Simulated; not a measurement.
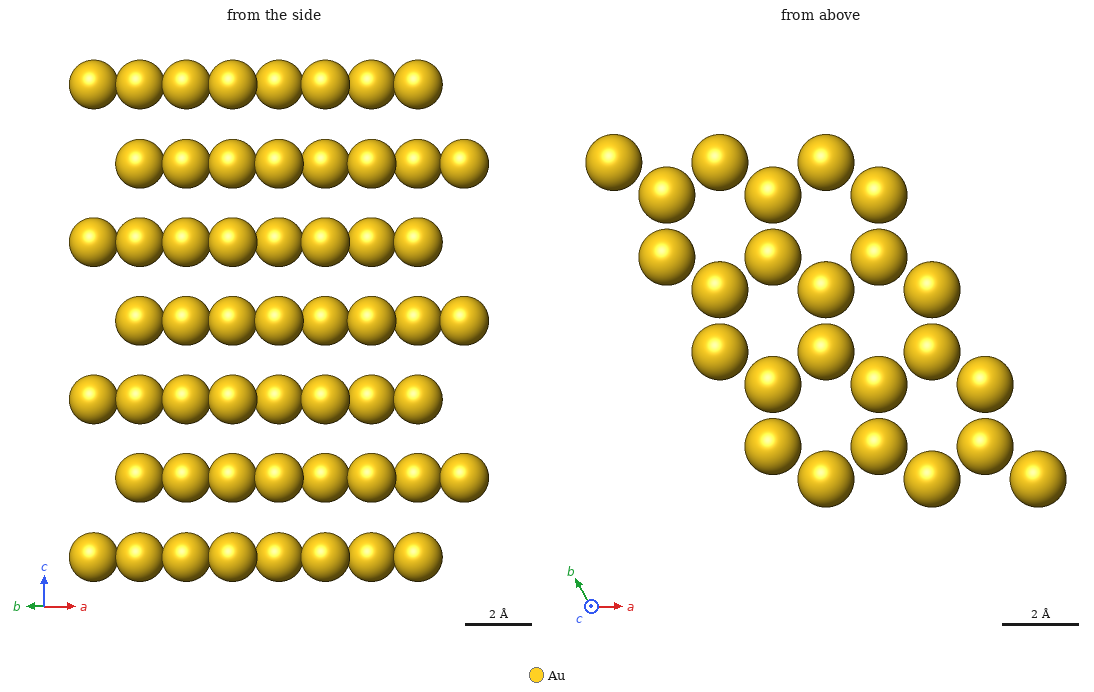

A spheres-only picture of a periodic slab, seen from the side and from above. The surface normal points up in side views; the vacuum is left out. 3×4 cells are drawn in the plane, with atoms at the edges repeated.

The cell holds 7 Au. The slab was cut from bulk Au (Cmcm).

Question: What height do the atoms span?

Answer: About 14 Å from the lowest to the highest atom.

Question: What layers make up the slab, from top to bottom?

Answer: Seven planes: Au / Au / Au / Au / Au / Au / Au.

Question: Along which plane was the crystal cut?

Answer: (0 0 1).

Calculation details: DFT PBEsol, scalar-relativistic, plane waves, PAW; a basis cut at 420 eV, Brillouin-zone sampling on a 14×14×1 mesh, Gaussian smearing of 0.1 eV, no spin polarisation.

Question: Work functions?

Answer: 5.28 eV on both faces.

It derives from a structure based on an entry of the Materials Project, from which, or from its relaxed cell, a slab was cut. The atoms were relaxed in a fixed cell with DFT PBEsol, scalar-relativistic, plane waves, PAW.

Cost: the PBEsol relaxation behind this (7 atoms in its input) needed 3.4 min of wall time on one thread of Intel Xeon 6975P-C (Granite Rapids), with a peak memory of 0.89 GiB. The host was shared, and the program was a development build.
